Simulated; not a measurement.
# Calculations on TaN

### Relaxation

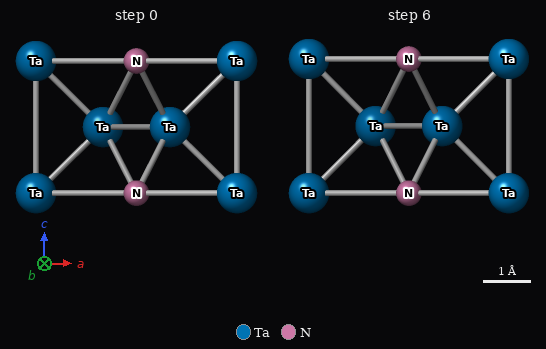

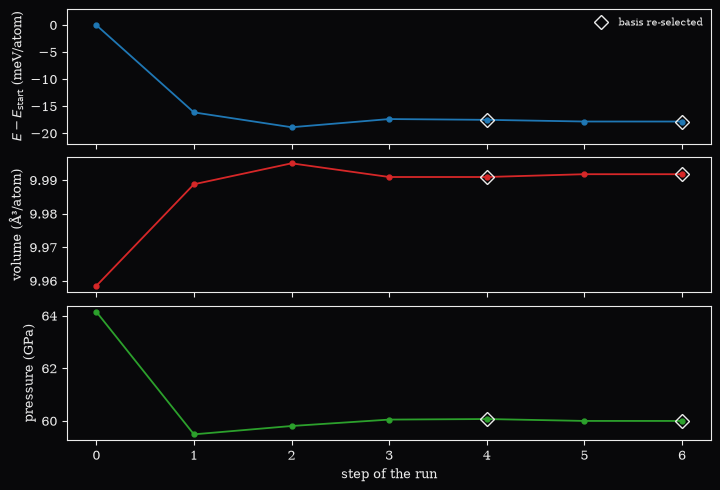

First and last geometry of a relaxation of a crystal of TaN (set up in P6/mmm), with the history of the run. A ball-and-stick model of the cell of the calculation, seen along the b axis.

Case: relaxed at 60 GPa.

Method: DFT PBE, scalar-relativistic, plane waves, PAW. Set-up: plane-wave cutoff 420 eV; k-point mesh 12 × 12 × 12; occupations gaussian; smearing width 0.1 eV; target pressure 60 GPa; no spin polarisation; cell and atoms relaxed; force threshold 0.008 eV/Å; at most 50 steps.

Question: Read the history and describe the run.

Answer: It converged. The energy falls by 17.8 meV per atom in 4 accepted moves (6 points after the start). With the target pressure of 60 GPa, the enthalpy E + pV changes by −5.3 meV per atom. All forces vanish by symmetry, so only the cell relaxes. The pressure goes from 64.15 to 60.00 GPa. The SCF was repeated twice at an unchanged geometry on a basis and grid sized afresh for the cell, which shifted the energy by 0.1 meV per atom at most. No atom moves by more than 0.005 Å relative to the cell. The drawn cell changes as follows: a = b 4.949 → 4.920 Å (−0.6 %), c 2.817 → 2.859 Å (+1.5 %); the volume changes by +0.3 %. Near-neighbour distances that change, for instance: Ta–Ta 2.817 → 2.859 Å, Ta–Ta 2.857 → 2.841 Å, N–Ta 2.475 → 2.460 Å, N–Ta 2.006 → 2.015 Å. The space group stays P6/mmm (No. 191). The run took 100 s on 1 thread of Arm Neoverse V1, on a shared host, peak memory 0.47 GiB.

```csv
step,"E − E(0), meV/atom","pressure, GPa","volume, Å³/atom",note
0,0.00,64.15,9.959,
1,-16.12,59.49,9.989,
2,-18.86,59.81,9.995,
3,-17.35,60.05,9.991,
4,-17.50,60.07,9.991,"same geometry, new basis"
5,-17.81,60.00,9.992,
6,-17.81,60.00,9.992,"same geometry, new basis"
```

### Relaxation

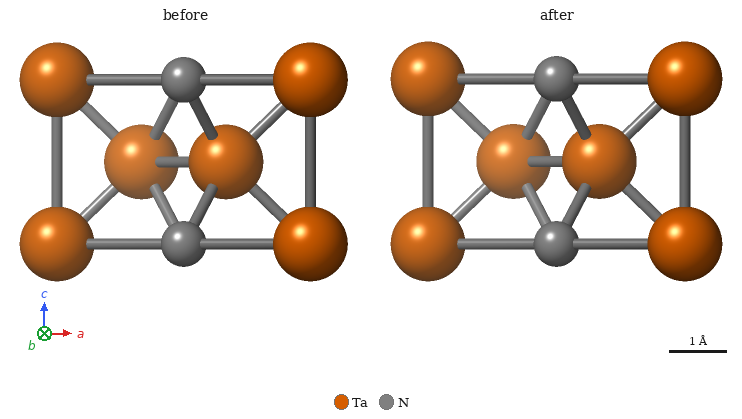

The structure of crystalline TaN (set up in P6/mmm) (coarse preliminary run) before (left) and after (right) a relaxation, at one scale.

A ball-and-stick model of the cell of the calculation, seen along the b axis.

Computed with an electronic-structure code, DFT PBE, scalar-relativistic, plane waves, PAW.

Input file:
```yaml
crystal:
  lattice:
    - [5.1849992558, 0.0, 0.0]
    - [-2.5924996279, 4.4903410741, 0.0]
    - [0.0, 0.0, 2.908]
  atoms:
    - { symbol: Ta, position: [0.0, 0.0, 0.0] }
    - { symbol: Ta, position: [0.3333333333, 0.6666666667, 0.5] }
    - { symbol: Ta, position: [0.6666666667, 0.3333333333, 0.5] }
    - { symbol: "N", position: [0.5, 0.0, 0.0] }
    - { symbol: "N", position: [0.5, 0.5, 0.0] }
    - { symbol: "N", position: [0.0, 0.5, 0.0] }
basis:
  ecutwfc: 420
kpoints:
  mp_grid: { grid: [6, 6, 8] }
hamiltonian:
  xc: pbe
scf:
  occupations: { method: gaussian, width: 0.1 }
output:
  forces: true
  stress: true
  eigenvalues: true
relax:
  adjacent_minimum: "off"
  f_tol: 0.05
  max_steps: 80
  cell: { stress_tol: 0.5 }
```

Launched with:
```bash
dft run input.yaml --threads 1 --pin off --max-ram 2560MiB --backend cpu --events-out ev --progress --plain --runs-dir out
```

Summarise the run.

The atoms keep their places relative to the cell (all moves are under 0.005 Å). The drawn cell changes as follows: a = b 5.185 → 5.257 Å (+1.4 %), c 2.908 → 2.925 Å (+0.6 %); the volume changes by +3.4 %. Among the contacts that change: Ta2–Ta3 2.994 → 3.035 Å, Ta1–Ta2 3.328 → 3.369 Å, Ta1–N4 2.592 → 2.629 Å, Ta2–N4 2.087 → 2.108 Å. The space group stays P6/mmm (No. 191). After 3 accepted moves (4 points after the start) the energy has fallen by 73.4 meV per cell of the calculation. All forces vanish by symmetry, so only the cell relaxes. The pressure goes from 10.35 to 0.17 GPa. At 1 point the geometry stayed and the basis and grid were re-selected for the new cell (energy shift of 8.1 meV per cell of the calculation at most each time). Cost: 23 s on 1 thread of Arm Neoverse V1 (shared host), peak memory 0.36 GiB.

### A change

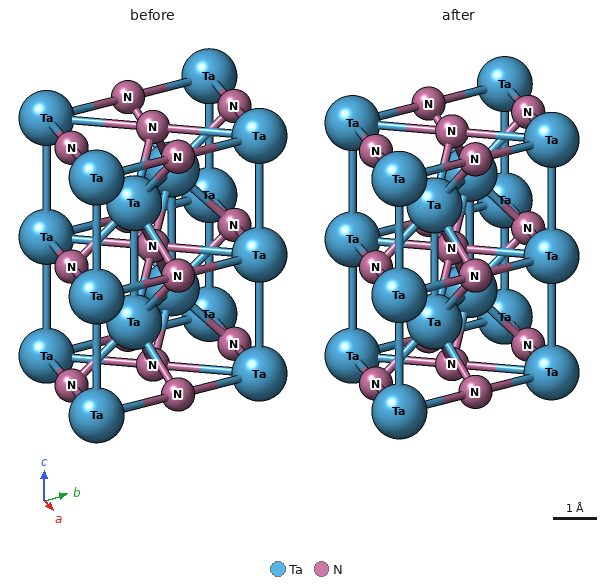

Left: solid TaN (set up in P6/mmm). Right: the same structure after one change, at the same scale. The picture is a ball-and-stick view of the cell of the calculation, repeated 1 × 1 × 2 with one cell outlined, seen slightly off an axis.

Level of theory: DFT PBE, scalar-relativistic, plane waves, PAW. Settings: plane-wave cutoff 420 eV; k-point mesh 12 × 12 × 12; occupations gaussian; smearing width 0.1 eV; no spin polarisation.

The crystal is put under a hydrostatic pressure of 60 GPa. Cell and atoms are relaxed at that pressure.

What does the change do?

The volume changes by −14.5 %, with a = b 5.264 → 4.920 Å (−6.5 %), c 2.922 → 2.859 Å (−2.1 %). No atom moves by more than 0.005 Å relative to the cell. Near-neighbour distances before and after: Ta–Ta 3.039 → 2.841 Å, N–Ta 2.632 → 2.460 Å, N–Ta 2.108 → 2.015 Å, Ta–Ta 2.922 → 2.859 Å. The space group stays P6/mmm (No. 191). Energy change: +278 meV per atom. Pressure: 0.0 GPa before, 60.0 GPa after.

### Series

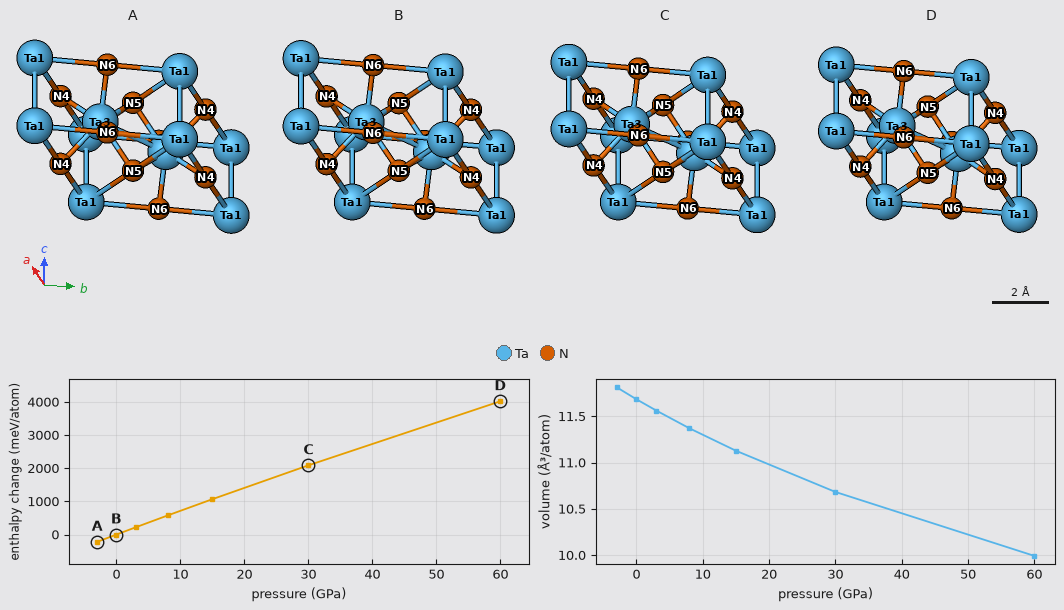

Members of a series of calculations on solid TaN (set up in P6/mmm), marked on the first curve. A ball-and-stick model of the cell of the calculation, seen from a free direction.

Theory: DFT PBE, scalar-relativistic, plane waves, PAW. Settings: plane-wave cutoff 420 eV; k-point mesh 12 × 12 × 12; occupations gaussian; smearing width 0.1 eV; no spin polarisation.

Describe the series.

The structure is relaxed at several pressures. A (pressure −3.0 GPa): enthalpy change −220 meV/atom, volume 11.81 Å³ per atom. B (pressure 0.0 GPa): enthalpy change 0.0 meV/atom, volume 11.68 Å³ per atom. C (pressure 30.0 GPa): enthalpy change 2087 meV/atom, volume 10.68 Å³ per atom. D (pressure 60.0 GPa): enthalpy change 4020 meV/atom, volume 9.99 Å³ per atom. The rest compares A with D. The volume changes by −15.4 %, with a = b 5.288 → 4.920 Å (−7.0 %), c 2.927 → 2.859 Å (−2.3 %). Among the bonded contacts that change: Ta–Ta 3.053 → 2.841 Å, N–Ta 2.644 → 2.460 Å, N–Ta 2.115 → 2.015 Å.
